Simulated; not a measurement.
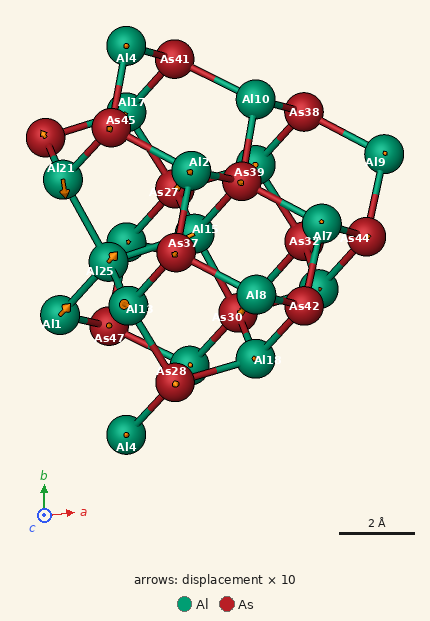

A relaxation of a defect cell of composition Al25As23 (cell charge −1). The starting structure is drawn; orange arrows show the displacements, 10 times their true length.

A ball-and-stick model of the atoms within 5.8 Å of the atom that moves most (axes of the cell of the calculation), seen along the c axis.

Case: Al on a As site (b), charge -1, atoms relaxed at the host's cell.

Theory: DFT PBE, scalar-relativistic, plane waves, PAW. (plane-wave cutoff 420 eV; k-point mesh 2 × 2 × 2; occupations gaussian; smearing width 0.01 eV; mesh shifted by (0.5, 0.5, 0.5); collinear spin; atoms relaxed in a fixed cell; force threshold 0.025 eV/Å; at most 45 steps)

Question: Atoms of which element are displaced furthest, and by how much?

Answer: Aluminium: up to 0.060 Å, against 0.026 Å for arsenic.

Question: What happened in the run?

Answer: The largest moves, 0.060 Å, are those of Al atoms. By element the largest moves are Al 0.060 Å, As 0.026 Å. The cell doesn't change. Near-neighbour distances that change, for instance: Al–Al 2.598 → 2.523 Å, Al–As 2.457 → 2.480 Å, Al–As 2.486 → 2.468 Å, Al–As 2.484 → 2.496 Å. Bond angles that change, for instance: Al–Al–As 104.5° → 107.2°, Al–Al–As 104.9° → 107.5°. Over 2 accepted moves (3 points after the start) the energy falls by 90.4 meV per cell of the calculation. Largest force component: 0.5 eV/Å at the start, 0.018 eV/Å at the end. 1 step only repeated the SCF at the same geometry.

Limits of the set-up: the cell is charged, on a uniform background, and energies carry no finite-size correction.

Timing: a run of the PBE relaxation behind this (48 atoms in its input) took 5.3 min (wall time) on 4 threads of Arm Neoverse V1, with a peak memory of 4.7 GiB. Launch command: `dft run input.yaml --threads 4 --pin off --max-ram 6144MiB --backend cpu --events-out ev --progress --plain --runs-dir out`. The machine was shared with other jobs. The program was a development build.
